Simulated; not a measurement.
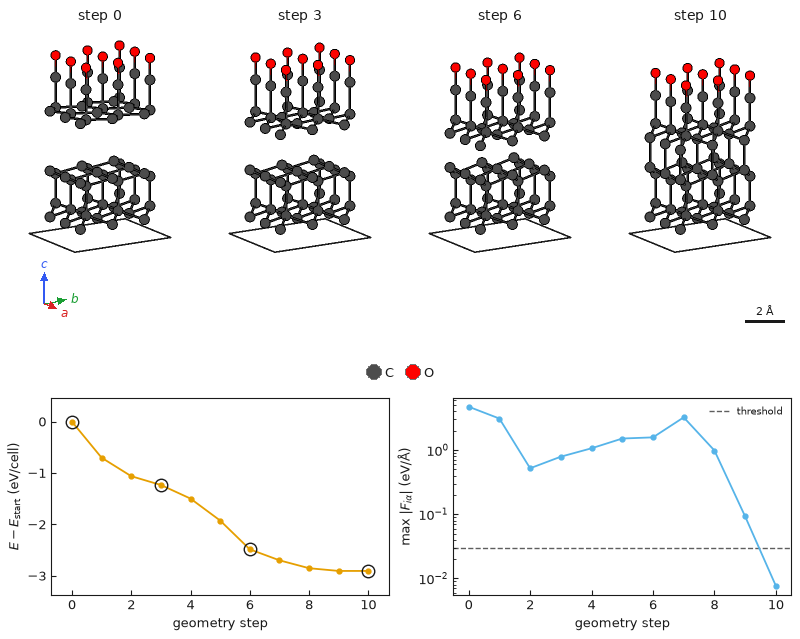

Frames of a constrained relaxation of a slab of composition C7O (cut from the P6_3/mmc phase), marked on the history of the run. The picture is a ball-and-stick view of the 3 × 3 repeat of the cell, outlined in the plane, without the vacuum, seen slightly off an axis.

Case: CO put at a top C site. The slab is the (0 0 1) face of C with CO on it. 3 atoms are held fixed.

Level of theory: DFT PBEsol, scalar-relativistic, plane waves, PAW. Set-up: plane-wave cutoff 420 eV; k-point mesh 12 × 12 × 1; occupations gaussian; smearing width 0.05 eV; no spin polarisation; dipole correction; atoms relaxed in a fixed cell; force threshold 0.03 eV/Å; at most 70 steps.

Q: Describe the path.

A: The energy falls by 2.905 eV per cell of the calculation in 10 geometry steps. Largest force component: 4.7 eV/Å at the start, 0.0077 eV/Å at the end. The largest move is that of a C atom, 1.38 Å along the normal (−c). By element the largest moves are C 1.38 Å, O 0.93 Å. The cell stays as it was. Among the contacts that change: C–C 3.123 → 1.559 Å, C–C 1.580 → 1.469 Å, C–C 1.443 → 1.542 Å, C–C 1.480 → 1.532 Å. New bonds form: C–C (3.12 → 1.56 Å). Among the angles between lasting bonds that change: C–C–C 90.2° → 110.7°, C–C–C 120.0° → 108.2°, C–C–C 102.9° → 109.7°. Cost: 55 s on 1 thread of Intel(R) Xeon(R) 6975P-C (Granite Rapids), with other jobs on the host, peak memory 0.42 GiB. From step 0 to 3: a C atom moves most (0.58 Å), energy −1.232 eV per cell of the calculation. From step 3 to 6: a C atom moves most (0.58 Å), energy −1.252 eV per cell of the calculation. From step 6 to 10: C and O atoms move most (0.29 Å), energy −0.421 eV per cell of the calculation.

| step | E − E(0), meV/atom | largest force component, eV/Å |
| --- | --- | --- |
| 0 | 0.00 | 4.7433 |
| 1 | -87.67 | 3.1032 |
| 2 | -132.62 | 0.5210 |
| 3 | -154.05 | 0.7898 |
| 4 | -187.13 | 1.0676 |
| 5 | -240.54 | 1.5145 |
| 6 | -310.51 | 1.5794 |
| 7 | -337.26 | 3.2380 |
| 8 | -356.46 | 0.9852 |
| 9 | -363.09 | 0.0924 |
| 10 | -363.11 | 0.0077 |

Limits of the set-up: the periodic images lie only 2.5 Å apart, so the values are limited by the cell's size.
